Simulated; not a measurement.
**A series of single points on TiPd**

System: TiPd (2 atoms in the cell).
Method: Kohn-Sham DFT of a periodic cell, PBEsol, built-in PAW, no spin polarisation.

The 5 runs differ only in the geometry, by an even scaling of the cell at fixed fractional positions. The structure derives from an entry of the Crystallography Open Database.

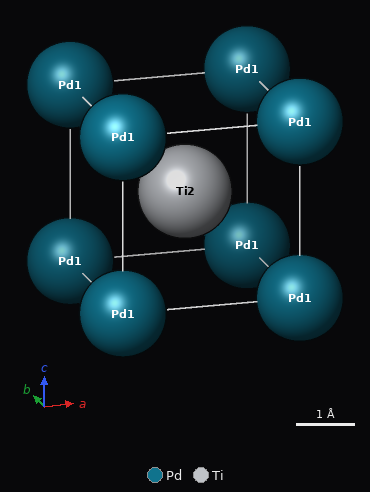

Figure 1. The structure of run 3 (spheres-only view of the cell of the calculation, seen at an oblique angle; atoms are numbered from 1 in the order of the input).

### Input of run 3
```yaml
crystal:
  lattice:
    - [3.2010602164, 0.0, 0.0]
    - [0.0, 3.2010602164, 0.0]
    - [0.0, 0.0, 3.2010602164]
  atoms:
    - { symbol: Pd, position: [0.0, 0.0, 0.0] }
    - { symbol: Ti, position: [0.5, 0.5, 0.5] }
hamiltonian:
  xc: pbesol
  pseudopotentials: { kind: paw }
kpoints:
  mp_grid: { grid: [8, 8, 8] }
scf:
  occupations: { method: fermi_dirac, width: 0.05 }
output:
  forces: true
  stress: true
  eigenvalues: true
```

Command:
```bash
dft run input.yaml --threads 2 --pin off --max-ram 5632MiB --backend cpu --events-out ev --progress --plain --runs-dir out
```

Run 4 differs from it as follows:
```diff
-    - [3.2010602164, 0.0, 0.0]
-    - [0.0, 3.2010602164, 0.0]
-    - [0.0, 0.0, 3.2010602164]
+    - [3.2218469041, 0.0, 0.0]
+    - [0.0, 3.2218469041, 0.0]
+    - [0.0, 0.0, 3.2218469041]
```

### Results, with one run withheld

| run | volume per atom (Å³) | free energy per atom, from the lowest run given (meV) | pressure (GPa) |
| --- | --- | --- | --- |
| 1 | 15.114 | 0.00 | 3.08 |
| 2 | 15.757 | 2.20 | −3.91 |
| 3 | 16.400 | 29.48 | −9.46 |
| 4 | 16.722 | ? | ? |
| 5 | 17.043 | 76.60 | −13.84 |

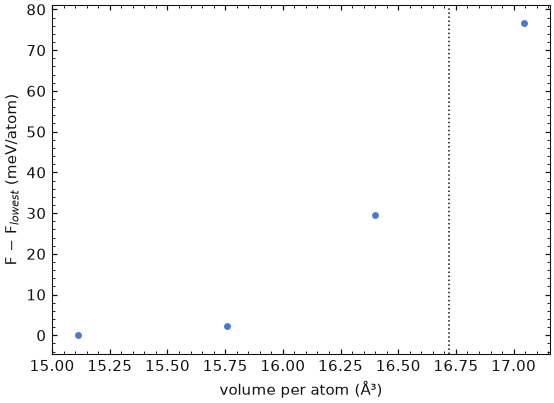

Figure 2. Free energy per atom of the runs given; the dotted line marks run 4.

Fit the runs given and predict run 4.

A quadratic polynomial in V^(−2/3) (the Birch–Murnaghan form), fitted to the 4 runs given, misses them by at most 0.09 meV per atom. With x = V^(−2/3) − 0.15715 Å⁻², it reads F = 11.945 − 6284.4 x + 6.8741e+05 x² (meV per atom). At run 4 it gives 50.78 meV per atom, and the run itself gives 50.84. The slope of the fit gives a pressure −dF/dV of −11.81 GPa there, and the run prints −11.78 GPa. The fit has its minimum at 15.376 Å³ per atom, where V d²F/dV² gives 167 GPa: the bulk modulus at this level, since symmetry fixes the shape and the positions.

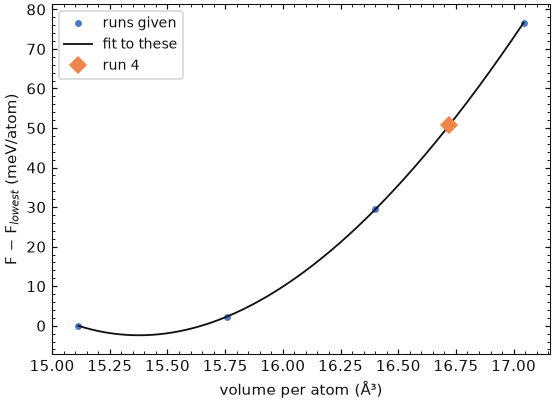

Figure 3. The fit and the withheld run.

### Output, shortened to warnings, some set-up lines, iterations and results (run 4)
```
Basis set: ecut = 420 eV, 619 PW (Γ), exchange–correlation on 48×48×48 points (8 copies of the dense FFT grid, shifted against one another)
Symmetry: 48 space group operations
k-points: 35 of 512
Initial density: superposition of atomic densities (neutral atoms: chi_scale 0, normalization atom), corrected by the library's trained network
[...]
SCF iter   1: F=—  HF=-9381.411624 eV  |F-HF|=—  |Δ(HF+E_count)|=         —  Δρ=9.76e-3  dr2=3.07e-2  ethr=1.77e-3  ⟨swp⟩=4.8  Hψ=2683  notcnv=0
SCF iter   2: F=—  HF=-9381.405234 eV  |F-HF|=—  |Δ(HF+E_count)|=   6.39e-3  Δρ=3.75e-3  dr2=4.70e-3  ethr=1.02e-4  ⟨swp⟩=2.5  Hψ=1191  notcnv=0
SCF iter   3: F=—  HF=-9381.403918 eV  |F-HF|=—  |Δ(HF+E_count)|=   1.32e-3  Δρ=4.08e-4  dr2=4.49e-5  ethr=1.57e-5  ⟨swp⟩=2.0  Hψ=1032  notcnv=0
SCF iter   4: F=—  HF=-9381.403906 eV  |F-HF|=—  |Δ(HF+E_count)|=   1.25e-5  Δρ=7.26e-5  dr2=9.94e-7  ethr=1.50e-7  ⟨swp⟩=2.5  Hψ=1098  notcnv=0
SCF iter   5: F=-9381.403906 eV  HF=-9381.403906 eV  |F-HF|=1.59e-9  |Δ(HF+E_count)|=   1.98e-7  Δρ=9.62e-6  dr2=2.09e-8  ethr=3.31e-9  ⟨swp⟩=2.0  Hψ=1125  notcnv=0
SCF iter   6: F=-9381.403906 eV  HF=-9381.403906 eV  |F-HF|=2.04e-10  |Δ(HF+E_count)|=   7.65e-9  Δρ=9.97e-7  dr2=2.03e-10  ethr=6.97e-11  ⟨swp⟩=1.8  Hψ=2085  notcnv=0
SCF 1 converged in 6 iterations: F = -9381.403906 eV  dr2 = 2.03e-10
SCF converged after 6 iterations
Free energy (F): -9381.403906 eV
Harris-Foulkes:  -9381.403906 eV  (|F-HF|=2.04e-10)
Internal energy: -9381.374277 eV  (E = F + TS)
E sigma→0 (E₀):  -9381.389091 eV
Entropy (-TS):   -0.029630 eV (-14.815 meV/atom)
Fermi energy:    15.944092 eV
--- Per-component energies (eV) ---
  E_band       = -354.650679
  E_kinetic    = 782.282731
  E_local      = -2824.934154  (includes V_loc(G=0)·N_el)
  E_nonlocal   = 226.102923
  E_hartree    = 1146.120823
  E_xc         = -263.998689
  E_vxc        = -332.139059  (∫ρ·V_xc dr)
  E_paw        = -4705.870848  (= ΣΔE_a)
  E_vpaw       = -498.206001  (= ΣTr[D̂ρ^β])
  E_aug_tail   = 0.000350  (compensation charges beyond the density's cutoff)
  E_ewald      = -3741.519321
  E_core_change = 0.441908  (= ΣΔE_core)
  E_smearing   = -0.029630  (= −TS)
  E_closure    = 0.000000  (closes the sum)
  Σ components = -9381.403906   (vs F -9381.403906, Δ=0.00e0)
--- Forces (eV/Å), atoms counted from 1 ---
  atom   1  Pd    -0.00000000     0.00000000    -0.00000000
  atom   2  Ti     0.00000000     0.00000000    -0.00000000
  max |Σ_I F_I| component: 5.92e-30 eV/Å
--- Stress (GPa, compression-positive) ---
      -11.781493       0.000000       0.000000
       -0.000000     -11.781493       0.000000
        0.000000       0.000000     -11.781493
  P = ⅓ Tr σ = -11.7815 GPa (-117.815 kbar)
```
